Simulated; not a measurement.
Here is a crystal structure:

```yaml
crystal:
  lattice:
    - [6.12384, 0.00000, 0.00000]
    - [0.00000, 6.12384, 0.00000]
    - [0.00000, 0.00000, 6.12384]
  atoms:
    - { symbol: Sn, position: [0.25000, 0.75000, 0.75000] }
    - { symbol: Sn, position: [0.25000, 0.25000, 0.75000] }
    - { symbol: Ir, position: [0.00000, 0.00000, 0.00000] }
    - { symbol: Sn, position: [0.25000, 0.25000, 0.25000] }
    - { symbol: Sn, position: [0.25000, 0.75000, 0.25000] }
    - { symbol: Ir, position: [0.00000, 0.50000, 0.50000] }
    - { symbol: Sn, position: [0.75000, 0.75000, 0.25000] }
    - { symbol: Sn, position: [0.75000, 0.25000, 0.25000] }
    - { symbol: Ir, position: [0.50000, 0.00000, 0.50000] }
    - { symbol: Sn, position: [0.75000, 0.25000, 0.75000] }
    - { symbol: Sn, position: [0.75000, 0.75000, 0.75000] }
    - { symbol: Ir, position: [0.50000, 0.50000, 0.00000] }
```

What crystal do these data define?

The material is Sn2Ir. The structure has Fm-3m (No. 225) symmetry and a face-centred cubic lattice. It belongs to the family called fluorite (CaF₂ type). The cell has 12 atoms, namely 8 Sn, 4 Ir. The coordination shell of Sn holds four Ir in a tetrahedral arrangement at 2.65 Å. Ir is coordinated by eight Sn in a cubic arrangement at 2.65 Å. The bonds build a three-dimensional framework.

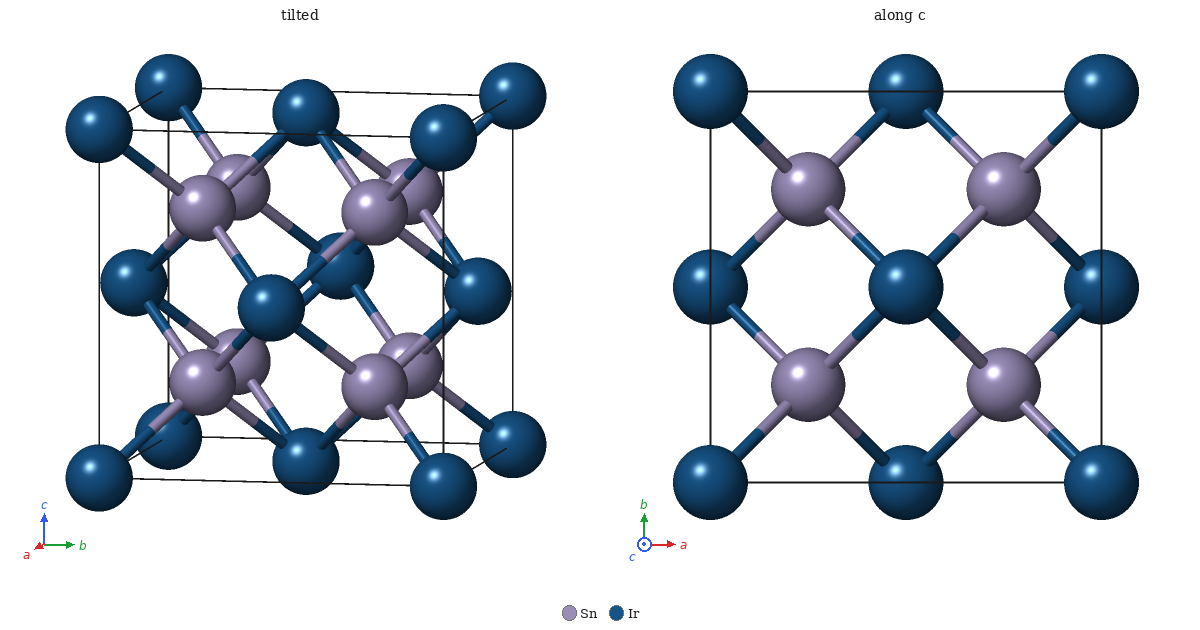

Crystal structure, ball-and-stick style, seen slightly off an axis and along the c axis. Thin lines show the conventional unit cell, with boundary atoms drawn in all their periodic places. Colours: tin purple, iridium blue.

It goes back to a structure as deposited in the Crystallography Open Database. The cell was then strained or its atoms displaced on purpose. It was run through an electronic-structure code as a DFT input.

At this level of theory the run's own cell isn't at rest (compressed, at 18 GPa), so its distances can differ from those at equilibrium, the more so the softer the solid.

Run time: the PBEsol single point behind this (3 atoms in its input) took 3.7 s (wall time) on one thread (processor not recorded). The program was a development build.
